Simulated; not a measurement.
Consider this structure.

```
Ge
1.0
     4.92603    0.00000    0.00000
     0.00000    4.92603    0.00000
     0.00000    0.00000    2.75765
Ge
4
Direct
  0.50000 0.00000 0.75000
  0.50000 0.50000 0.50000
  0.00000 0.50000 0.25000
  0.00000 0.00000 0.00000
```

> What does this file describe?

The element is germanium. The structure has I4_1/amd (No. 141) symmetry and a body-centred tetragonal lattice. This arrangement goes by the name β-tin type. The cell holds four atoms. Each Ge has six Ge at 2.56 to 2.76 Å. The bonds build a three-dimensional framework.

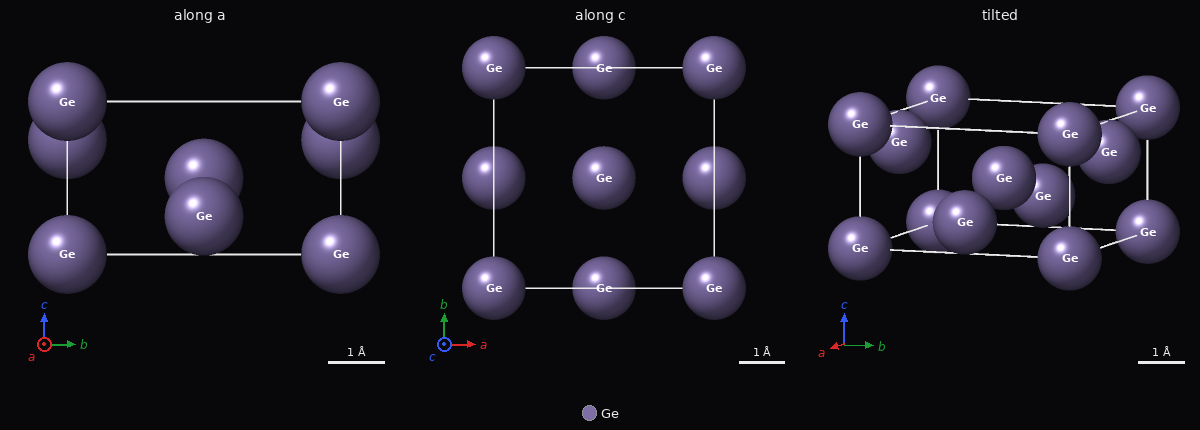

The crystal in a spheres-only representation, seen along the a axis, along the c axis and slightly off an axis. The edges of the conventional unit cell are marked.

The model was built from a structure listed in the Materials Project. The cell was then strained or its atoms displaced on purpose. A calculation with the program used it as input.

At this level of theory the cell isn't at rest (compressed, at 7 GPa), so its distances can differ from those at equilibrium, the more so the softer the solid.

Run time: the LDA single point behind this (2 atoms in its input) took 19 s (wall time) on one thread (processor not recorded). The program was a development build.
